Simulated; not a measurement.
System: TiAl₃, space group Pm-3m (No. 221).

The given structure:
```xyz
8
Lattice="3.9483 0.0000 0.0000 0.0000 3.9483 0.0000 0.0000 0.0000 7.8967" Properties=species:S:1:pos:R:3 pbc="T T T"
Ti    0.0000    0.0000    0.0000
Ti    0.0000    0.0000    3.9483
Al    1.9742    1.9742    3.9483
Al    1.9742    1.9742    0.0000
Al    1.9742    0.0000    1.9742
Al    1.9742    0.0000    5.9225
Al    0.0000    1.9742    1.9742
Al    0.0000    1.9742    5.9225
```

Displacement pattern for amplitude 1 (x, y, z for each atom, in the order of the cell):
```tsv
atom	x	y	z
Ti1	0.00	0.71	0.00
Ti2	0.00	0.71	0.00
Al3	0.00	-0.13	0.00
Al4	0.00	-0.13	0.00
Al5	0.00	-1.00	0.00
Al6	0.00	-1.00	0.00
Al7	0.00	-0.13	0.00
Al8	0.00	-0.13	0.00
```

Calculation: a normal mode of the cell frozen into a crystal at growing amplitude, by plane-wave density functional theory with PAW datasets, free energies less that of the undisturbed cell; scalar-relativistic. Level: PBEsol, no spin polarisation.

```tsv
setting	value
wave cutoff	420 eV
k mesh	12×12×6
occupations	Gaussian
smearing width	0.15 eV
k shift	(0, 0, 0) (mesh steps)
start	relaxed
```

The points at mode amplitude −0.15, −0.05, 0.1 and 0.2 follow from computed ones by symmetry.

Predict the energy change and force along the mode against mode amplitude. The mode amplitude takes the values −0.200, −0.150, −0.100, −0.050, 0.000, 0.025, 0.050, 0.075, 0.100, 0.125, 0.150, 0.175, 0.200 Å.

The energy rises on both sides of the starting structure, which is therefore the lowest of these points. The energy change is 532.2 meV/cell at mode amplitude −0.200 Å and 532.2 meV/cell at 0.200 Å; the lowest computed point is at mode amplitude 0.000 Å (0.0 meV/cell), and no other minimum shows. The force along the mode falls from 5.3 eV/Å at mode amplitude −0.200 Å to −5.3 eV/Å at 0.200 Å, and changes sign near 0.000 Å. The harmonic force constant k (E = k x²/2 near the start) is 26.5 eV/Å².

```json
{"mode amplitude, largest move (Å)": "-0.200", "energy change (meV/cell)": "532.2", "force along the mode (eV/Å)": "5.3"}
{"mode amplitude, largest move (Å)": "-0.150", "energy change (meV/cell)": "298.8", "force along the mode (eV/Å)": "4.0"}
{"mode amplitude, largest move (Å)": "-0.100", "energy change (meV/cell)": "132.6", "force along the mode (eV/Å)": "2.7"}
{"mode amplitude, largest move (Å)": "-0.050", "energy change (meV/cell)": "33.1", "force along the mode (eV/Å)": "1.3"}
{"mode amplitude, largest move (Å)": "0.000", "energy change (meV/cell)": "0.0", "force along the mode (eV/Å)": "0.0"}
{"mode amplitude, largest move (Å)": "0.025", "energy change (meV/cell)": "8.3", "force along the mode (eV/Å)": "-0.7"}
{"mode amplitude, largest move (Å)": "0.050", "energy change (meV/cell)": "33.1", "force along the mode (eV/Å)": "-1.3"}
{"mode amplitude, largest move (Å)": "0.075", "energy change (meV/cell)": "74.6", "force along the mode (eV/Å)": "-2.0"}
{"mode amplitude, largest move (Å)": "0.100", "energy change (meV/cell)": "132.6", "force along the mode (eV/Å)": "-2.7"}
{"mode amplitude, largest move (Å)": "0.125", "energy change (meV/cell)": "207.4", "force along the mode (eV/Å)": "-3.3"}
{"mode amplitude, largest move (Å)": "0.150", "energy change (meV/cell)": "298.8", "force along the mode (eV/Å)": "-4.0"}
{"mode amplitude, largest move (Å)": "0.175", "energy change (meV/cell)": "407.1", "force along the mode (eV/Å)": "-4.7"}
{"mode amplitude, largest move (Å)": "0.200", "energy change (meV/cell)": "532.2", "force along the mode (eV/Å)": "-5.3"}
```

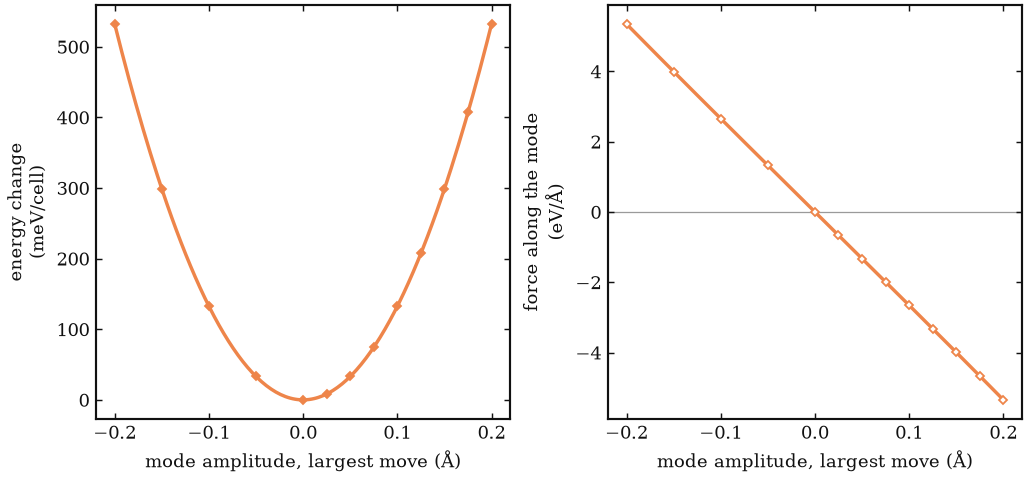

Cost: 9 of the runs behind this (PBEsol single point; inputs of 8 atoms) needed 9 to 32 s of wall time each (median 26 s), on 2 threads of Arm Neoverse V2. Launch command: `dft run input.yaml --threads 2 --pin off --max-ram 5120MiB --backend cpu --events-out ev --progress --plain --runs-dir out`. The hosts were shared, and the program was a development build.
